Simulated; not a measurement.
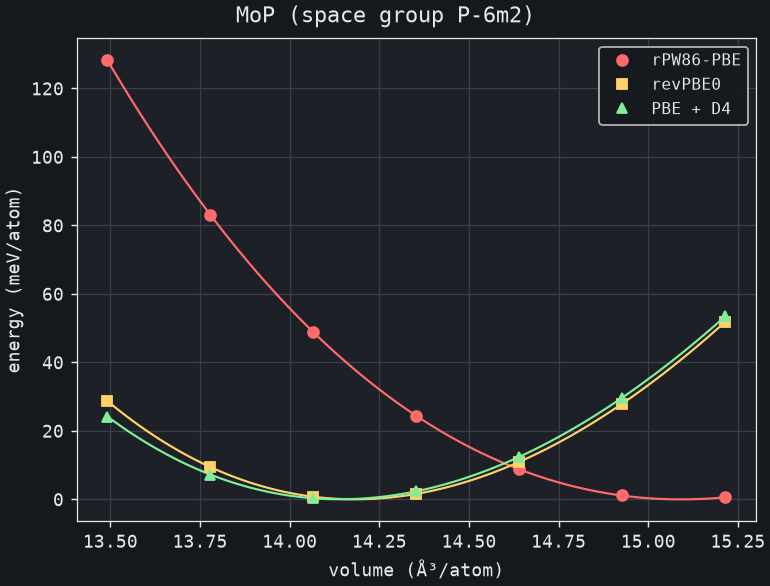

Figure. Energy against volume, with one curve for each functional, for MoP (space group P-6m2).

Settings that differ: rPW86-PBE: k mesh 10×10×8; revPBE0: k mesh 5×5×4; PBE + D4: k mesh 10×10×8.

The fitted equilibrium volumes, smallest first, are PBE + D4 14.140, revPBE0 14.182, rPW86-PBE 15.091 Å³/atom. The fitted bulk moduli, smallest first, are rPW86-PBE 197.9, PBE + D4 239.3, revPBE0 250.4 GPa.

Computed with an electronic-structure code: plane-wave DFT, no spin polarisation; energies at scaled volumes of the given cell, shape and fractions fixed, counted from the fit's minimum, third-order Birch-Murnaghan fit. All runs: no spin polarisation.

- occupations: Fermi–Dirac
- smearing width: 0.05 eV
- potentials: built-in PAW
- wave cutoff: 420 eV
- density cutoff: 1680 eV

Note: coarse k mesh (revPBE0); the functional was run on potentials made for another functional (rPW86-PBE, revPBE0); the atomic fractions, and in a volume scan the shape, are frozen while scaling, which makes layered, chain and framework solids too stiff.

Timing: 24 timed runs behind this (inputs of 2 atoms) took 1.4 to 85 s of wall time each (median 2.1 s), on 2 threads of Arm Neoverse V1. Among them: PBE+D4 single point (7 runs), 1.4 to 2 s each; revPBE0 equation of state, 85 s. This isn't a like-for-like benchmark. The hosts were shared with other jobs. The program was a development build.
